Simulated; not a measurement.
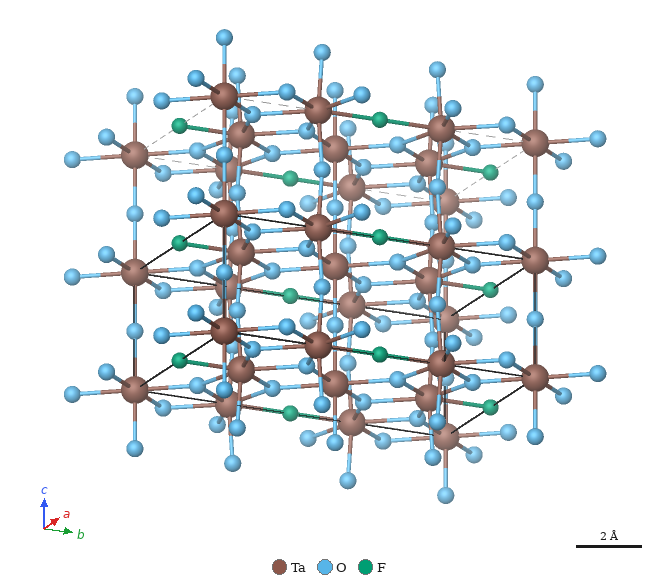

A ball-and-stick rendering, viewed from a general direction. The solid frame is a single conventional unit cell within a 1×1×2 block. Some neighbours outside the box are added.

Cell constants: a = 6.442 Å, b = 10.710 Å, c = 3.843 Å, α = 90.00°, β = 90.00°, γ = 90.00°.

The composition is Ta₃O₇F.

Which Bravais lattice does it have?

Base-centred orthorhombic.

Give the coordination environment of F.

Two Ta in a linear arrangement at about 2.1 Å.

In how many dimensions do the bonds extend?

The bonds build a three-dimensional framework.

Provenance: a structure listed in the Materials Project. It is drawn as it came out of a relaxation with the program, DFT, r2SCAN, plane waves, PAW.

The r2SCAN relaxation behind this (11 atoms in its input) took 25 s (wall time) on 4 threads of Intel Xeon Platinum 8488C (Sapphire Rapids), with a peak memory of 0.96 GiB. The host was shared, so the time is rough. The program was a development build.
